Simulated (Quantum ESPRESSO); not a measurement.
## Band-structure run of Al2O3 (part 3 of 3)

Continued. System: Al2O3 (C2/c, 10 atoms in the cell). Method: Kohn-Sham DFT of a periodic cell, PBE, GBRV 1.5 PBE, no spin polarisation (Quantum ESPRESSO 7.5); cutoff 612.26 eV, 6×6×6 k-mesh, fermi-dirac of 0.05 eV. The structure derives from a Materials Project entry.

Geometry of the input (Å; fractional positions):
```
4.4335  -2.8699  0.0000
4.4335  2.8699  0.0000
-2.1886  0.0000  4.6579
Al 0.7420  0.9273  0.4190
Al 0.2580  0.0727  0.5810
Al 0.9273  0.7420  0.9190
Al 0.0727  0.2580  0.0810
O  0.3927  0.1806  0.3550
O  0.9574  0.0426  0.2500
O  0.8194  0.6073  0.1450
O  0.6073  0.8194  0.6450
O  0.0426  0.9574  0.7500
O  0.1806  0.3927  0.8550
```

### What the program printed, continued
```
   -14.6689 -13.6837 -13.4152 -13.1464 -12.6507 -12.4188  -2.6016  -1.9594
    -1.2491  -0.8964  -0.6291  -0.2816   0.4344   0.9793   1.5337   1.6426
     1.9185   2.1987   2.3129   2.4647   2.5978   2.8869   3.0012   3.2471
    10.0031  11.5007  12.1092  12.5843  12.8243  13.5144  14.1862  14.9387
    15.3753

          k =-0.0796-0.3688 0.1141 (  4075 PWs)   bands (ev):

   -14.6057 -13.6468 -13.5337 -13.1126 -12.6849 -12.4364  -2.4144  -1.8594
    -1.3392  -0.7888  -0.6291  -0.2883   0.4264   1.0520   1.3424   1.5513
     1.7530   2.0545   2.3202   2.4257   2.6035   2.9645   3.1080   3.2491
    10.1486  11.6945  12.1252  12.6082  12.6537  13.3811  14.4875  14.6950
    15.3117

          k =-0.0796-0.3688 0.2656 (  4064 PWs)   bands (ev):

   -14.4238 -13.8218 -13.5226 -13.1199 -12.7107 -12.4925  -2.0173  -1.6369
    -1.4230  -0.6780  -0.5280  -0.2051   0.3336   0.7848   1.0577   1.1911
     1.7700   2.0116   2.1605   2.4180   2.6419   3.0930   3.1583   3.2550
    10.6711  11.8911  12.0639  12.2614  12.6680  13.6621  14.2805  14.6610
    15.1316

          k =-0.0796-0.3688-0.4918 (  4069 PWs)   bands (ev):

   -14.2011 -14.0805 -13.4339 -13.1919 -12.6654 -12.5533  -1.8210  -1.6305
    -1.0451  -1.0195  -0.2735  -0.0552   0.1876   0.4742   0.9001   1.0014
     1.7872   2.0208   2.1929   2.4151   2.7181   3.0062   3.1869   3.2701
    11.2052  11.5638  11.8413  12.1863  13.1566  13.7099  14.1848  14.7545
    14.9554

          k =-0.0796-0.3688-0.3403 (  4071 PWs)   bands (ev):

   -14.4136 -13.8759 -13.4043 -13.2293 -12.6468 -12.5206  -1.9907  -1.6568
    -1.4937  -0.7168  -0.5254   0.1258   0.3314   0.5215   1.0100   1.1796
     1.7685   2.0289   2.2367   2.5094   2.7893   2.8580   3.1711   3.2330
    10.8670  11.5005  11.9429  12.3144  12.9375  13.8561  14.1963  14.5636
    14.9467

          k =-0.0796-0.3688-0.1889 (  4071 PWs)   bands (ev):

   -14.6007 -13.7275 -13.3957 -13.1990 -12.6478 -12.4488  -2.3957  -1.9330
    -1.3545  -0.7160  -0.6581  -0.0951   0.4074   0.7022   1.4054   1.6291
     1.8336   2.0755   2.2081   2.5959   2.7006   2.8341   3.0563   3.2230
    10.3282  11.4066  12.2488  12.3072  12.9390  13.5125  14.1389  14.8300
    15.2957

          k = 0.0000-0.2459 0.0000 (  4085 PWs)   bands (ev):

   -14.8007 -13.4485 -13.4199 -13.1952 -12.6856 -12.3836  -2.7414  -2.1864
    -1.0778  -0.9518  -0.8040  -0.4021   0.7020   1.2223   1.3838   1.5438
     1.7394   2.2793   2.4161   2.5550   2.6804   2.8898   3.2326   3.4011
     9.1173  11.7063  12.5923  12.6444  13.1241  13.1313  13.9304  14.7123
    15.2270

          k = 0.0000-0.2459 0.1515 (  4072 PWs)   bands (ev):

   -14.7257 -13.5936 -13.3574 -13.2026 -12.6873 -12.4040  -2.5595  -2.1232
    -1.3242  -0.8196  -0.6011  -0.3248   0.6785   1.0519   1.1238   1.7555
     1.8443   1.8479   2.3494   2.6239   2.7161   2.9251   3.2208   3.3843
     9.4329  11.8201  12.2947  12.4601  12.9524  13.4161  14.1552  14.5246
    15.2783

          k = 0.0000-0.2459 0.3030 (  4072 PWs)   bands (ev):

   -14.5133 -13.8656 -13.3208 -13.2200 -12.6549 -12.4682  -2.2502  -1.9459
    -1.3840  -0.6400  -0.3724  -0.1397   0.4493   0.6331   1.0225   1.1428
     1.8975   2.1215   2.1678   2.5596   2.7812   3.0317   3.1523   3.3435
    10.1799  11.7260  11.9599  12.1316  12.9109  14.0224  14.1248  14.6245
    15.1343

          k = 0.0000-0.2459-0.4544 (  4076 PWs)   bands (ev):

   -14.2031 -14.2031 -13.2700 -13.2700 -12.5661 -12.5661  -2.0477  -2.0477
    -0.8325  -0.8325  -0.1401  -0.1401   0.2755   0.2755   0.9217   0.9217
     2.0324   2.0324   2.3677   2.3677   2.9206   2.9206   3.2434   3.2434
    11.0172  11.0172  11.9496  11.9496  13.4376  13.4376  14.7286  14.7291
    15.0947

          k = 0.3183-0.0000 0.1496 (  4085 PWs)   bands (ev):

   -14.6139 -13.7545 -13.4822 -12.9284 -12.6808 -12.5579  -2.4159  -1.8021
    -1.5373  -0.9210  -0.2944   0.3179   0.4483   0.5314   0.9422   1.1479
     1.9561   2.1200   2.3045   2.4973   2.5766   3.1122   3.2437   3.3839
     9.8680  11.9527  12.3559  12.8089  12.9930  13.1226  13.7397  14.4671
    14.9851

          k = 0.3183-0.0000 0.3010 (  4085 PWs)   bands (ev):

   -14.4514 -13.8389 -13.6586 -12.8734 -12.6412 -12.5892  -2.0613  -1.8246
    -1.6975  -0.7447  -0.2871   0.0407   0.3496   0.7721   1.0994   1.1378
     1.7586   2.0394   2.1357   2.5644   2.6546   2.9374   3.2706   3.3237
    10.5885  11.7856  12.0171  12.5177  12.5356  13.6197  13.7065  14.4978
    15.2639

          k = 0.3183-0.0000 0.4525 (  4084 PWs)   bands (ev):

   -14.1872 -13.9588 -13.7970 -12.9072 -12.6603 -12.5995  -2.0643  -1.6204
    -1.2750  -0.7128  -0.6006  -0.0265   0.4081   0.9735   1.0462   1.4883
     1.5346   1.8907   1.9354   2.2790   2.7784   2.8212   3.0930   3.2871
    11.3844  11.5408  11.8552  12.3340  12.7472  13.4283  14.2440  14.3888
    15.4077

          k = 0.3183-0.0000-0.3049 (  4064 PWs)   bands (ev):

   -14.2736 -13.9015 -13.6115 -13.0682 -12.7119 -12.5665  -2.0750  -1.6725
    -1.0750  -0.7512  -0.3067  -0.3059   0.5474   0.9975   1.2597   1.3203
     1.6403   1.6617   2.0491   2.0843   2.7005   2.8105   2.9646   3.2879
    10.5992  11.8889  12.4725  12.4825  13.2127  13.5055  14.0614  14.6076
    15.1657

          k = 0.3183-0.0000-0.1534 (  4067 PWs)   bands (ev):

   -14.5173 -13.6645 -13.3271 -13.3175 -12.7223 -12.5505  -2.0206  -1.9777
    -1.1705  -0.8319  -0.7313   0.3598   0.6999   1.0318   1.2278   1.2391
     1.4057   1.9005   2.0910   2.3458   2.6232   2.6713   3.0407   3.3538
     9.9666  12.0352  12.6937  12.7905  13.5015  13.7650  14.0715  14.4719
    14.5091

          k = 0.3183-0.0000-0.0019 (  4093 PWs)   bands (ev):

   -14.6378 -13.5674 -13.4991 -13.0767 -12.7097 -12.5503  -2.3795  -1.8869
    -1.2511  -0.9500  -0.6385   0.3790   0.6025   0.8075   1.0317   1.2055
     1.8074   2.1365   2.1950   2.3961   2.5841   2.9082   3.1450   3.4054
     9.6643  12.3485  12.4013  12.7510  13.2307  13.7001  13.9485  14.2873
    14.5854

          k =-0.0796-0.6146-0.0374 (  4074 PWs)   bands (ev):

   -14.4952 -13.9033 -13.4835 -12.9305 -12.6647 -12.5674  -2.3194  -1.7241
    -1.4324  -0.7590  -0.4075   0.0061   0.0987   0.8813   1.0852   1.3053
     1.8379   2.1284   2.2888   2.4218   2.5755   3.0663   3.1608   3.2482
    10.5611  11.5262  12.0257  12.7284  13.0462  13.5267  13.8971  14.4705
    14.7788

          k =-0.0796-0.6146 0.1141 (  4083 PWs)   bands (ev):

   -14.3807 -13.9169 -13.6211 -12.9102 -12.6666 -12.5814  -2.0609  -1.7803
    -1.3840  -0.6893  -0.5260  -0.0728   0.1207   1.0071   1.1611   1.3166
     1.7476   1.9932   2.1272   2.4452   2.6269   2.8693   3.1293   3.3181
    11.1639  11.4029  11.9414  12.4517  12.8665  13.5379  14.0568  14.5329
    14.8856

          k =-0.0796-0.6146 0.2656 (  4090 PWs)   bands (ev):

   -14.2108 -13.8956 -13.7552 -12.9903 -12.6872 -12.5955  -1.9399  -1.3985
    -1.1650  -1.0073  -0.6881   0.1072   0.2628   0.8994   1.2235   1.4667
     1.6513   1.8004   1.9151   2.1842   2.6651   2.8631   3.0689   3.2357
    11.4698  11.6118  12.0786  12.2866  12.9381  13.4667  14.1825  14.6643
    14.9821

          k =-0.0796-0.6146-0.4918 (  4061 PWs)   bands (ev):

   -14.1864 -13.9885 -13.4983 -13.2013 -12.6878 -12.5983  -1.8085  -1.5127
    -1.1667  -0.9486  -0.3344  -0.2078   0.5759   0.8154   1.2607   1.3060
     1.5503   1.7537   1.9852   2.0452   2.7074   2.9147   2.9564   3.1601
    10.9955  11.6847  12.4662  12.5881  13.3471  13.7518  13.9368  14.5264
    14.8860

          k =-0.0796-0.6146-0.3403 (  4062 PWs)   bands (ev):

   -14.4000 -13.7748 -13.4632 -13.2186 -12.6883 -12.5840  -1.9392  -1.6629
    -1.0916  -0.9561  -0.8064   0.3812   0.6870   0.8312   0.8467   1.4906
     1.6073   1.7034   2.1289   2.2439   2.6350   2.8058   2.9991   3.2473
    10.5270  11.9758  12.5871  12.6208  13.1528  13.8168  14.0731  14.4943
    14.6665

          k =-0.0796-0.6146-0.1889 (  4075 PWs)   bands (ev):

   -14.5087 -13.7662 -13.5216 -13.0238 -12.6810 -12.5693  -2.2711  -1.6498
    -1.3025  -0.8371  -0.6874   0.2002   0.3576   0.7734   1.2138   1.3178
     1.8467   1.9035   2.2885   2.3404   2.5667   2.9014   3.1091   3.2845
    10.3458  11.9626  12.2923  12.7098  12.9617  13.5583  14.0975  14.4789
    14.6320

          k =-0.0000-0.4917-0.0000 (  4074 PWs)   bands (ev):

   -14.5371 -13.8478 -13.4688 -13.0324 -12.6629 -12.4788  -2.4357  -1.5895
    -1.5649  -0.6777  -0.4100  -0.3510   0.0490   1.0380   1.3871   1.5730
     1.7655   2.3390   2.3482   2.3968   2.4865   2.9194   3.0782   3.1027
    10.7017  11.5263  11.6253  12.6969  12.8526  13.4846  14.4779  14.6116
    15.1301

          k =-0.0000-0.4917 0.1515 (  4067 PWs)   bands (ev):

   -14.4851 -13.8085 -13.5351 -13.0582 -12.6725 -12.5009  -2.2670  -1.6001
    -1.4597  -0.6685  -0.5978  -0.1852   0.1008   0.9525   1.3682   1.5542
     1.7603   2.0714   2.2529   2.3758   2.5545   2.9414   3.0229   3.1943
    10.8576  11.4953  11.9377  12.5918  12.8201  13.3780  14.3577  14.6577
    15.0563

          k =-0.0000-0.4917 0.3030 (  4066 PWs)   bands (ev):

   -14.3341 -13.8654 -13.5361 -13.1581 -12.6727 -12.5586  -1.8662  -1.5516
    -1.2268  -0.8769  -0.7356   0.1408   0.2338   0.7706   0.9828   1.4517
     1.8118   1.8325   2.1437   2.2158   2.6941   2.9416   3.0307   3.2212
    11.1564  11.6616  12.2099  12.3913  12.7304  13.6848  14.3432  14.3929
    14.8995

          k =-0.0000-0.4917-0.4544 (  4064 PWs)   bands (ev):

   -14.1065 -14.1065 -13.3445 -13.3445 -12.6275 -12.6275  -1.5235  -1.5235
    -1.1805  -1.1805  -0.2320  -0.2320   0.4957   0.4957   1.0639   1.0639
     1.8555   1.8555   2.1216   2.1216   2.8306   2.8306   3.1382   3.1382
    11.4909  11.4909  12.2132  12.2132  13.4500  13.4500  14.3901  14.3902
    14.8351

          k =-0.4774 0.0000-0.2243 (  4090 PWs)   bands (ev):

   -14.4015 -14.0105 -13.4984 -12.8066 -12.6822 -12.6657  -2.2040  -1.7586
    -1.2682  -0.6273  -0.5704  -0.0871   0.1721   0.8818   1.0395   1.2102
     1.7513   2.1377   2.1464   2.3542   2.5786   3.0929   3.2702   3.3056
    10.9772  11.0753  12.2696  13.0950  13.2951  13.3353  13.3503  14.4487
    14.4940

          k =-0.4774 0.0000-0.0729 (  4094 PWs)   bands (ev):

   -14.3795 -13.9087 -13.5996 -12.8747 -12.6671 -12.6620  -2.1304  -1.5963
    -1.2661  -0.8561  -0.6023   0.0233   0.3131   0.9793   1.0929   1.2384
     1.7485   1.8667   2.1537   2.3222   2.6357   2.8806   3.2208   3.2755
    10.8044  11.6330  12.3238  12.6694  13.1495  13.4016  13.8484  14.4448
    14.6470

          k =-0.4774 0.0000 0.0786 (  4060 PWs)   bands (ev):

   -14.2810 -13.8345 -13.6589 -13.0664 -12.6537 -12.6507  -1.9518  -1.3324
    -1.1530  -1.1052  -0.7545   0.4239   0.4312   0.8605   1.0958   1.4407
     1.6943   1.7601   1.7982   2.2481   2.6531   2.7432   3.0886   3.1290
    10.9248  11.8230  12.3793  12.6131  13.2684  13.7399  13.9829  14.6987
    14.7924

          k =-0.4774 0.0000-0.6788 (  4046 PWs)   bands (ev):

   -14.0881 -14.0881 -13.3504 -13.3504 -12.6475 -12.6475  -1.6797  -1.6797
    -1.0400  -1.0400  -0.2395  -0.2395   0.7762   0.7762   1.3299   1.3299
     1.7241   1.7241   1.8332   1.8332   2.8118   2.8118   2.9661   2.9661
    11.2703  11.2704  12.6616  12.6617  13.7217  13.7217  14.2791  14.2792
    15.0043

     the Fermi energy is     6.1909 ev

!    total energy              =    -221.86759372 Ry
     estimated scf accuracy    <          2.3E-10 Ry
     smearing contrib. (-TS)   =       0.00000000 Ry
     internal energy E=F+TS    =    -221.86759372 Ry

     The total energy is F=E-TS. E is the sum of the following terms:
     one-electron contribution =     -96.56020754 Ry
     hartree contribution      =      76.56354653 Ry
     xc contribution           =     -62.17325930 Ry
     ewald contribution        =    -139.69767342 Ry

     convergence has been achieved in  10 iterations

     Forces acting on atoms (cartesian axes, Ry/au):

     atom    1 type  1   force =     0.00132468   -0.00169911    0.00109964
     atom    2 type  1   force =    -0.00132468    0.00169911   -0.00109964
     atom    3 type  1   force =     0.00132468    0.00169911    0.00109964
     atom    4 type  1   force =    -0.00132468   -0.00169911   -0.00109964
     atom    5 type  2   force =     0.00291789   -0.00048854   -0.00029594
     atom    6 type  2   force =     0.00000000    0.00061622    0.00000000
     atom    7 type  2   force =    -0.00291789   -0.00048854    0.00029594
     atom    8 type  2   force =    -0.00291789    0.00048854    0.00029594
     atom    9 type  2   force =    -0.00000000   -0.00061622   -0.00000000
     atom   10 type  2   force =     0.00291789    0.00048854   -0.00029594

     Total force =     0.007715     Total SCF correction =     0.000021

     Computing stress (Cartesian axis) and pressure

          total   stress  (Ry/bohr**3)                   (kbar)     P=       14.45
   0.00007974   0.00000000   0.00000512           11.73        0.00        0.75
   0.00000000   0.00010278   0.00000000            0.00       15.12        0.00
   0.00000512   0.00000000   0.00011207            0.75        0.00       16.49

=------------------------------------------------------------------------------=
   JOB DONE.
=------------------------------------------------------------------------------=
```

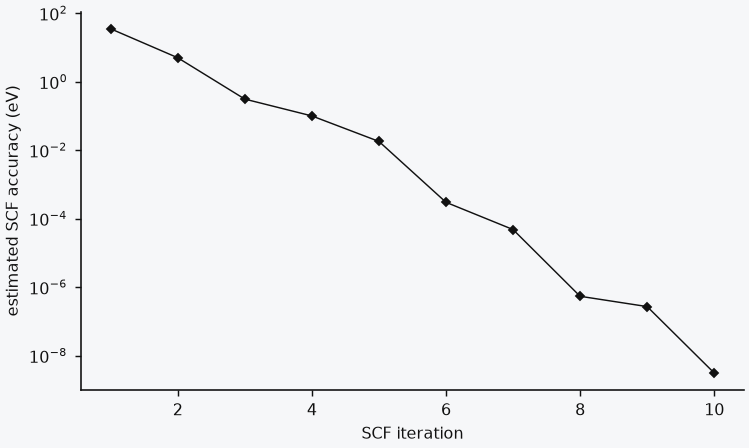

**Figure 1.** Convergence of the self-consistent field: estimated SCF accuracy against the iteration. The field takes 10 iterations in all.

### Results in brief

| quantity | value |
| --- | --- |
| outcome | converged |
| space group (tolerance 0.01 Å) | C2/c (15) |
| electrons treated | 48 |
| free energy | −3018.6624 eV |
| Fermi energy of the self-consistent step | 6.191 eV |
| gap on the k-point mesh | 4.61 eV |
| gap on the band path | 4.60 eV |
| pressure | 1.44 GPa |
| largest force (length of the vector) | 0.076 eV/Å |
| hardware | 2 threads of Arm Neoverse V2, 24 GiB of memory available, shared host |
| wall time | 3 min (CPU time 5.9 min) |
| peak memory | 0.54 GiB |

### Notes

Further notes kept with the run: eigenvalues not converged.
